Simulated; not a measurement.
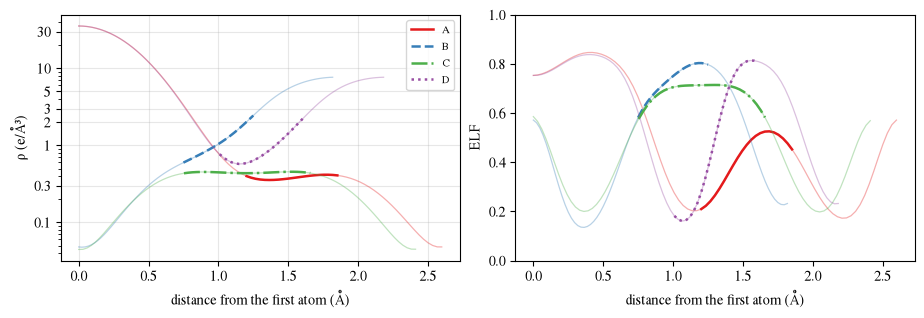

Hf4Si8O (slab). Valence charge density (pseudo) and electron localisation function along straight lines between neighbouring atoms. Thin, pale parts lie inside the atomic spheres.

Relaxed with some atoms or directions held in place (force components of up to 0.9 eV/Å remain).

Computed with an electronic-structure code, DFT PBEsol, scalar-relativistic, plane waves, PAW.

The density is the valence pseudo-density of a PAW calculation; it isn't the true density close to the nuclei.

Which curve belongs to which contact (Hf–O, Hf–Si, Si–O and Si–Si)? The first atom named is at distance zero.

Curve A: Hf–Si (2.60 Å): ρ is about 0.36 e/Å³ halfway; the ELF peaks at about 0.55 in the valence shell of Si, 0.9 Å from its nucleus, and is about 0.25 at the midpoint: no localised pair shows between them. Curve B: Si–O (1.82 Å): ρ is about 0.83 e/Å³ halfway; the ELF peaks at about 0.80 between the atoms. Curve C: Si–Si (2.41 Å): the density is about 0.43 e/Å³ at the midpoint; the ELF peaks at about 0.70 between the atoms. Curve D: Hf–O (2.18 Å): the density is about 0.61 e/Å³ at the midpoint; the ELF peaks at about 0.80 in the valence shell of O, 0.6 Å from its nucleus, and drops to about 0.15 between the two atoms: no localised pair shows between them.

Time and hardware: the PBEsol relaxation behind this (13 atoms in its input) took 25 min of wall time on one thread of Intel Xeon 6975P-C (Granite Rapids), with a peak memory of 1.3 GiB. Launch command: `dft run input.yaml --threads 1 --pin off --max-ram 2560MiB --backend cpu --events-out ev --progress --plain --runs-dir out`. The host was shared, and the program was a development build.
